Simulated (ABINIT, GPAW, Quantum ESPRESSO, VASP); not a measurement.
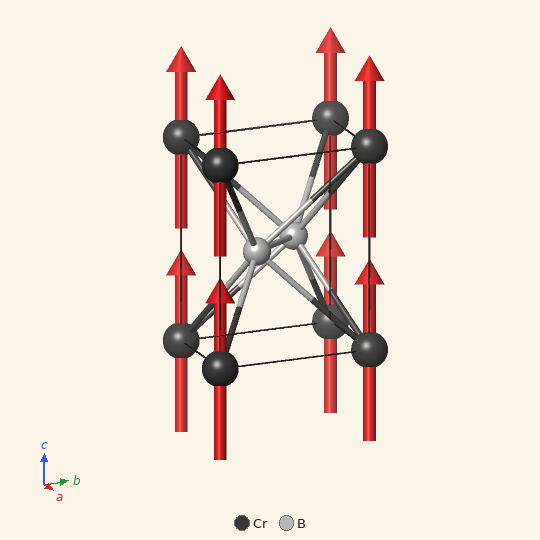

CrB₂, AlB₂ type, space group P6/mmm (No. 191), a = 2.970 Å, b = 2.970 Å, c = 3.070 Å, α = 90.00°, β = 90.00°, γ = 120.00°. The run's cell of 3 atoms, with the site moments from Quantum ESPRESSO (SSSP 1.3 efficiency) as arrows (above 0.25 μB; red up, blue down). The cell is a structure as deposited in the Crystallography Open Database.

One fixed geometry in four programs or potential sets. Alike in all runs: functional PBE; k mesh 10 × 10 × 9 on the run's cell of 3 atoms; occupations fermi-dirac, width 0.05 eV; collinear spin, ferromagnetic start; no spin-orbit coupling. All runs are metallic.

| program | pressure (GPa) | net moment (μB per cell of 3) |
| --- | --- | --- |
| Quantum ESPRESSO (SSSP 1.3 efficiency) | -4.3 | 1.30 |
| ABINIT (JTH PAW PBE v2.0) | -4.5 | 1.24 |
| GPAW (PAW data 1.2.1) | ? | ? |
| VASP (PBE potentials, release 64 Cr_pv, B) | -4.2 | 1.26 |

> What does GPAW (PAW data 1.2.1) give?

A pressure of -2.8 GPa and a moment of 1.33 μB. The other rows span -4.5 to -4.2 GPa and 1.24 to 1.30 μB.

> Is this cell larger or smaller than the equilibrium cell of this functional?

Larger: all pressures given are negative (-4.5 to -2.8 GPa), so its volume would shrink.

Plane-wave pressures hold the error of each finite cutoff. Each run keeps the magnetic state that it reached from a ferromagnetic start.

Caveat: a cell with one magnetic atom can't hold antiferromagnetic order, which such compounds often take.

Wall-clock times with 3 atoms in the input: PBE single point in Quantum ESPRESSO, 75 s on one thread. The hosts were shared, so the times are rough. The version of Quantum ESPRESSO was 7.5.
